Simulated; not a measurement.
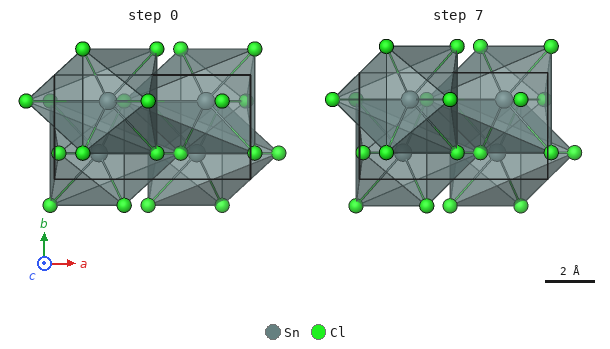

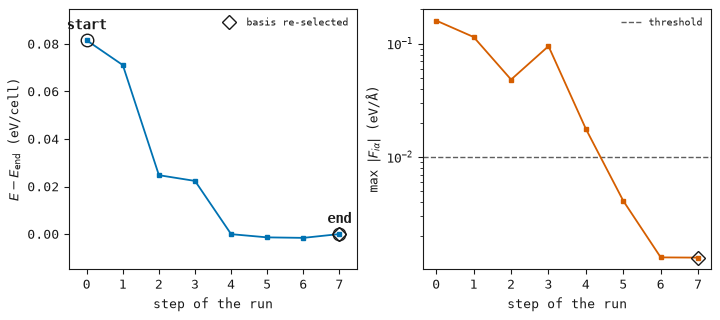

First and last geometry of a relaxation of crystalline SnCl₂ (set up in Pnma), with the history of the run. The picture is a polyhedral view of the cell of the calculation, seen along the c axis.

Computed with DFT PBE+D3(BJ), scalar-relativistic, plane waves, PAW. (plane-wave cutoff 420 eV; k-point mesh 4 × 6 × 4; occupations gaussian; smearing width 0.02 eV; no spin polarisation; cell and atoms relaxed; force threshold 0.01 eV/Å; at most 80 steps)

**Read the history and describe the run.**

It converged. The largest moves relative to the cell, 0.12 Å, are those of Sn atoms. Largest moves by element: Sn 0.12 Å, Cl 0.07 Å. The drawn cell changes as follows: a 8.064 → 7.745 Å (−3.9 %), b 4.290 → 4.374 Å (+2.0 %), c 9.623 → 9.244 Å (−3.9 %); the volume changes by −5.9 %. Near-neighbour distances that change, for instance: Cl–Sn 3.373 → 3.186 Å, Cl–Sn 2.608 → 2.685 Å, Cl–Sn 2.743 → 2.789 Å, Cl–Sn 3.047 → 3.011 Å. Bond angles that change, for instance: Cl–Sn–Cl 81.7° → 79.0°. The space group stays Pnma (No. 62). Over 6 accepted moves (7 points after the start) the energy falls by 81.5 meV per cell of the calculation. The largest force component goes from 0.16 to 0.0013 eV/Å. The pressure goes from 0.00 to 0.01 GPa. At 1 point the geometry stayed and the basis and grid were re-selected for the new cell (energy shift of 1.6 meV per cell of the calculation at most each time). Cost: 7.7 min on 1 thread of Arm Neoverse V1, on a shared host, peak memory 0.87 GiB.
